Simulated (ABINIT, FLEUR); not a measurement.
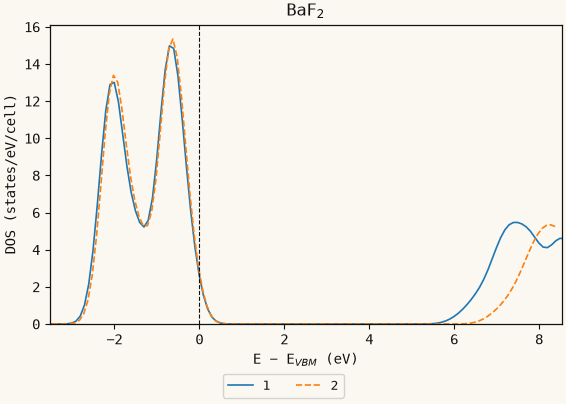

Total densities of states of BaF2, space group P6_3/mmc (No. 194), 6 atoms in the cell (a = 4.455 Å, c = 6.217 Å (hexagonal axes)), by two methods on the same cell. The DOS curves are built from the levels of the k mesh with Gaussians 0.55 eV wide, which also blur the band edges; ripples of that width can come from the mesh. Each is counted from its own valence-band top.

Question: Which curve is which? The methods: r2SCAN (ABINIT), PBEsol (FLEUR).

Answer: 1 is PBEsol (FLEUR); 2 is r2SCAN (ABINIT). PBEsol (FLEUR) gives a gap of 5.79 eV and r2SCAN (ABINIT) gives a gap of 6.62 eV.

Settings. PBEsol (FLEUR): all-electron, no spin polarisation, no spin-orbit coupling, 7×7×5 k mesh, Fermi-Dirac smearing of 0.05 eV (FLEUR MaX-R8.1 (later development tree)). r2SCAN (ABINIT): JTH PAW PBE v2.0, no spin polarisation, no spin-orbit coupling, 7×7×5 k mesh, 762 eV cutoff, Fermi-Dirac smearing of 0.05 eV (ABINIT 10.8.3 (patched build)).

Gaps are the smallest over all k points computed. The two runs differ in program as well. Spin-orbit coupling is left out, which matters for Ba. LDA, GGA and most meta-GGA functionals understate gaps. The usual form of BaF2 is fluorite. r2SCAN (ABINIT): the PAW data sets were made with another functional. r2SCAN (ABINIT): the mesh misses the band edges, which the band path finds closer together.

Wall time with 6 atoms in the input: r2SCAN band structure in ABINIT, 4.8 min on 4 MPI ranks of Arm Neoverse V1. The hosts were shared with other jobs.
